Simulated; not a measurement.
**Single-point calculation of ZrN$_{2}$**

System: ZrN$_{2}$ (6 atoms in the cell).
Method: DFT r2SCAN, scalar-relativistic, plane waves, PAW, no spin polarisation.

The structure was made by swapping elements on the sites of another compound; it need not be a known phase. It belongs to a series of runs on one base structure; here: O -> N on all its sites. Figures and captions count atoms from 1; the log counts them from 0 in places.

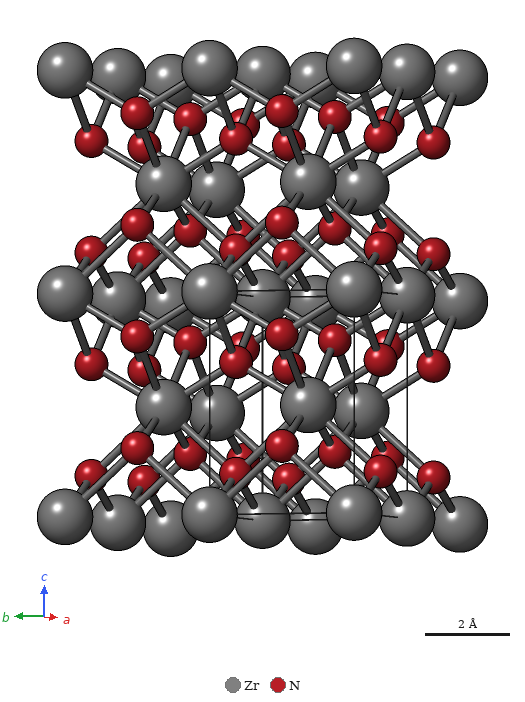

**Figure 1.** The input geometry (ball-and-stick view of the cell of the calculation, repeated 2 × 2 × 2, seen at an oblique angle). An atom can appear more than once, as a periodic image.

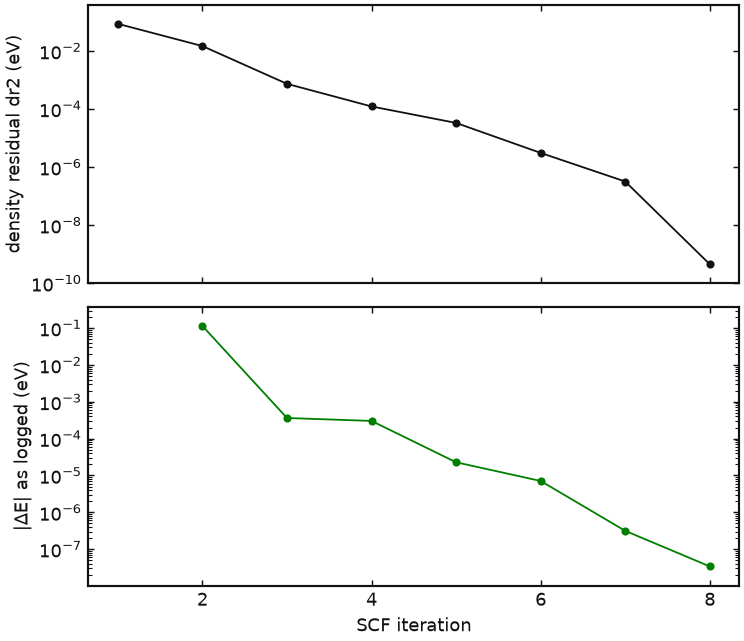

**Figure 2.** Convergence of the self-consistent field: density residual dr2 and size of the energy change against the SCF iteration. The residual falls at every step.

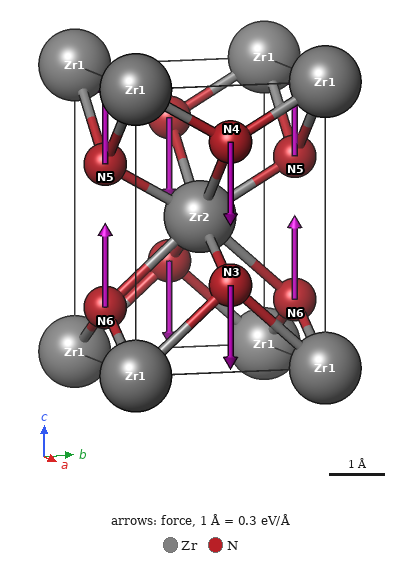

**Figure 3.** Forces on the atoms as pink arrows (ball-and-stick view of the cell of the calculation, seen slightly off an axis; atoms are numbered from 1 in the order of the input). The largest act on all 4 N atoms (0.48 eV/Å). The geometry is not a stationary point of this energy.

The input that produced these results follows, with the program's output.

**Input**
```yaml
crystal:
  lattice:
    - [3.6765775529, 0.0, 0.0]
    - [0.0, 3.6765775529, 0.0]
    - [0.0, 0.0, 5.3371710168]
  atoms:
    - { symbol: Zr, position: [0.0, 0.0, 0.0] }
    - { symbol: Zr, position: [0.5, 0.5, 0.5] }
    - { symbol: "N", position: [0.0, 0.5, 0.3032141976] }
    - { symbol: "N", position: [0.0, 0.5, 0.8032141976] }
    - { symbol: "N", position: [0.5, 0.0, 0.6967858024] }
    - { symbol: "N", position: [0.5, 0.0, 0.1967858024] }
basis:
  ecutwfc: 500
kpoints:
  mp_grid: { grid: [6, 6, 4] }
hamiltonian:
  xc: r2scan
scf:
  occupations: { method: gaussian, width: 0.1 }
output:
  forces: true
  stress: true
  eigenvalues: true
```

Command:
```bash
dft run input.yaml --threads 1 --pin off --max-ram 2560MiB --backend cpu --events-out ev --progress --plain --runs-dir out
```

**What the program printed**
```
Engine: dft, x86_64-unknown-linux-gnu
Pseudopotentials: kind: paw
Pseudopotential: Zr, paw, valence charge 12, recommended cutoff 500 eV (meta_gga), Zr.paw
Pseudopotential: N, paw, valence charge 5, recommended cutoff 500 eV (meta_gga), N.paw
Functional definition: r2SCAN
  parameter k0 = 0.174
  parameter k1 = 0.065
  parameter a1 = 4.9479
  exchange = r2scan_x(k0 = k0, k1 = k1, a1 = a1)
  correlation = r2scan_c
Crystal: 6 atoms, lattice volume = 72.144 Å³
Basis set: ecut = 500 eV, 1835 PW (Γ), exchange–correlation on 108×108×160 points (64 copies of the dense FFT grid, shifted against one another)
Bands: 28, of which v1, the nominal top of the filled ones, is band 22 counted from 1 (21 counted from 0)
Symmetry: 16 space group operations
Space group: P42/nmc (ITA 137), of the structure as read, at distance tolerance 4.2e-5 Å
k-points: 30 of 144
Non-local potential: Zr, projectors of the file, l = 0: 3, l = 1: 2, l = 2: 2, l = 3: 2
Non-local potential: N, projectors of the file, l = 0: 2, l = 1: 2, l = 2: 1
PAW form: soft (Blöchl's): semilocal exchange-correlation on the pseudo side does not see the compensation charge
PAW frozen core: Zr, regenerated for the run's functional (the file was generated under x = pbe(κ = 0.804, μ = 0.2195149727645171), c = pbe(β = 0.06672455060314922))
PAW frozen core: N, regenerated for the run's functional (the file was generated under x = pbe(κ = 0.804, μ = 0.2195149727645171), c = pbe(β = 0.06672455060314922))
PAW one-centre angular grid: Zr, 590 points (default); XC on 160 Gauss nodes
PAW one-centre angular grid: N, 302 points (default); XC on 160 Gauss nodes
Initial density: superposition of atomic densities (neutral atoms: chi_scale 0, normalization atom), corrected by the library's trained network
Initial wavefunctions: pseudopotential atomic-orbital guess
Functional: x = r2scan, c = r2scan; τ floored in thin density (d = 2e-4 eV/Å³)
SCF iter   1: F=—  HF=-9930.901193 eV  |F-HF|=—  |Δ(HF+E_count)|=         —  Δρ=1.04e-2  dr2=8.58e-2  dr2_τ=2.75e-1  ethr=1.77e-3  ⟨swp⟩=4.7  Hψ=3509  notcnv=0
preconditioner: auto → Resta (q_TF=auto, 2.512 Å⁻¹)  ε∞=4.2  [insulator: Δε(μ)=0.124 eV  Ē_g=15.380 eV  σ=0.100 eV  W_gap=0.52  n_scr=20 (ndim 8)  ℏωp=27.6 eV  f_vac=0.006  D(μ)=2.60/eV (n_scr^D=20)  ε∞_Penn≈4.2]
SCF iter   2: F=—  HF=-9931.015007 eV  |F-HF|=—  |Δ(HF+E_count)|=   1.14e-1  Δρ=5.77e-3  dr2=1.47e-2  dr2_τ=1.99e-3  ethr=1.95e-4  ⟨swp⟩=2.1  Hψ=1691  notcnv=0  defer=27
preconditioner: auto → Kerker (q_TF=auto, 2.512 Å⁻¹)  [metal: Δε(μ)=0.125 eV  Ē_g=15.341 eV  σ=0.100 eV  W_gap=0.47  n_scr=20 (ndim 8)  ℏωp=27.6 eV  f_vac=0.005  D(μ)=2.44/eV (n_scr^D=20)]
SCF iter   3: F=—  HF=-9931.014644 eV  |F-HF|=—  |Δ(HF+E_count)|=   3.63e-4  Δρ=1.60e-3  dr2=7.34e-4  dr2_τ=1.31e-4  ethr=3.33e-5  ⟨swp⟩=2.2  Hψ=1416  notcnv=0  defer=27
SCF iter   4: F=—  HF=-9931.014946 eV  |F-HF|=—  |Δ(HF+E_count)|=   3.02e-4  Δρ=3.93e-4  dr2=1.22e-4  dr2_τ=7.09e-6  ethr=1.67e-6  ⟨swp⟩=2.0  Hψ=1136  notcnv=0  defer=27
SCF iter   5: F=—  HF=-9931.014969 eV  |F-HF|=—  |Δ(HF+E_count)|=   2.28e-5  Δρ=1.97e-4  dr2=3.30e-5  dr2_τ=2.95e-6  ethr=2.78e-7  ⟨swp⟩=2.1  Hψ=1370  notcnv=0  defer=27
SCF iter   6: F=—  HF=-9931.014961 eV  |F-HF|=—  |Δ(HF+E_count)|=   7.09e-6  Δρ=5.91e-5  dr2=3.06e-6  dr2_τ=3.89e-8  ethr=7.50e-8  ⟨swp⟩=2.0  Hψ=1094  notcnv=0  defer=27
SCF iter   7: F=—  HF=-9931.014961 eV  |F-HF|=—  |Δ(HF+E_count)|=   3.14e-7  Δρ=1.89e-5  dr2=3.16e-7  dr2_τ=8.73e-9  ethr=6.95e-9  ⟨swp⟩=2.3  Hψ=1146  notcnv=0  defer=27
SCF iter   8: F=-9931.014961 eV  HF=-9931.014961 eV  |F-HF|=3.26e-10  |Δ(HF+E_count)|=   3.40e-8  Δρ=1.01e-6  dr2=4.46e-10  dr2_τ=1.26e-10  ethr=2.27e-10  ⟨swp⟩=6.6  Hψ=3152  notcnv=0
SCF 1 converged in 8 iterations: F = -9931.014961 eV  dr2 = 4.46e-10
  greatest PAW one-centre occupation: 0.989 electrons in one spin orbital (limit 2), on the Zr atom at site 1 (counted from 0), in its partial waves of l = 1
SCF converged after 8 iterations
Free energy (F): -9931.014961 eV
Harris-Foulkes:  -9931.014961 eV  (|F-HF|=3.26e-10)
Internal energy: -9931.003052 eV  (E = F + TS)
E sigma→0 (E₀):  -9931.009006 eV
Entropy (-TS):   -0.011910 eV (-1.985 meV/atom)
Fermi energy:    10.903220 eV
--- Per-component energies (eV) ---
  E_band       = -190.163174
  E_kinetic    = 1181.984703
  E_local      = -1920.501215  (includes V_loc(G=0)·N_el)
  E_nonlocal   = 336.346497
  E_hartree    = 580.280163
  E_xc         = -549.241945
  E_vxc        = -759.764890  (∫ρ·V_xc dr)
  E_paw        = -6452.459969  (= ΣΔE_a)
  E_vpaw       = -233.492113  (= ΣTr[D̂ρ^β])
  E_aug_tail   = 0.000078  (compensation charges beyond the density's cutoff)
  E_vtau       = 44.703093  (kinetic-family band-sum trace: ∫τ·v_τ [+ j·A + Jᵃ·Aᵃ] dr)
  E_ewald      = -3106.963623
  E_core_change = -0.447742  (= ΣΔE_core)
  E_smearing   = -0.011910  (= −TS)
  E_closure    = -0.000000  (closes the sum)
  Σ components = -9931.014961   (vs F -9931.014961, Δ=0.00e0)
--- Forces (eV/Å), atoms counted from 1 ---
  atom   1  Zr     0.00000000     0.00000000     0.00000000
  atom   2  Zr     0.00000000     0.00000000     0.00000000
  atom   3  N      0.00000000     0.00000000    -0.47501877
  atom   4  N      0.00000000     0.00000000    -0.47501877
  atom   5  N      0.00000000     0.00000000     0.47501877
  atom   6  N      0.00000000     0.00000000     0.47501877
  max |Σ_I F_I| component: 5.55e-17 eV/Å
--- Stress (GPa, compression-positive) ---
        5.711101       0.000000       0.000000
        0.000000       5.711101       0.000000
        0.000000       0.000000      -1.206454
  P = ⅓ Tr σ = 3.4052 GPa (34.052 kbar)
--- Band table (eV; the first three rows and the last of 30) ---
  k-point 0: bands = ["-38.2467", "-38.2053", "-15.9854", "-15.6439", "-15.6439", "-15.5144", "-15.5144", "-15.5104", "-4.4989", "-2.6397", "-2.2184", "-1.2075", "5.9910", "6.2385", "6.5275", "6.5275", "8.6690", "8.6690", "10.1598", "10.1598", "10.7476", "11.6186", "11.6186", "11.6240", "14.6897", "15.5505", "15.9382", "16.4911"]
  k-point 1: bands = ["-38.2406", "-38.2114", "-15.9211", "-15.6252", "-15.6252", "-15.5858", "-15.5335", "-15.5335", "-4.2156", "-2.6314", "-2.4676", "-1.4629", "6.4814", "6.7069", "6.7069", "7.0468", "8.0679", "8.0679", "9.7398", "10.6902", "10.6902", "10.7241", "11.6751", "11.6751", "14.8455", "15.7218", "15.8358", "16.5002"]
  k-point 2: bands = ["-38.2260", "-38.2260", "-15.7590", "-15.7590", "-15.5834", "-15.5834", "-15.5756", "-15.5756", "-3.4814", "-3.4814", "-2.0070", "-2.0070", "7.1510", "7.1510", "7.3480", "7.3480", "7.9295", "7.9295", "8.8124", "8.8124", "11.0815", "11.0815", "11.7317", "11.7317", "15.2542", "15.2542", "16.3609", "16.3609"]
  k-point 29: bands = ["-38.1994", "-38.1994", "-15.8862", "-15.8862", "-15.8862", "-15.8862", "-15.6386", "-15.6386", "-2.2056", "-2.2056", "-2.2056", "-2.2056", "6.5735", "6.5735", "7.0730", "7.0730", "9.4253", "9.4253", "9.4253", "9.4253", "9.9422", "9.9422", "11.7341", "11.7341", "16.0499", "16.0499", "16.8777", "16.8777"]
```

**Results in brief**

- outcome: converged
- space group (tolerance 0.01 Å): P4₂/nmc (137)
- electrons treated: 44
- free energy: −9931.0150 eV
- Fermi energy: 10.903 eV
- gap on the k-point mesh: none (metallic)
- pressure: 3.41 GPa
- largest force (length of the vector): 0.475 eV/Å
- hardware: 1 thread of Intel Xeon @ 2.50GHz (Skylake/Cascade Lake), 189 GiB of memory available, shared host
- wall time: 13 s
- peak memory: 0.51 GiB
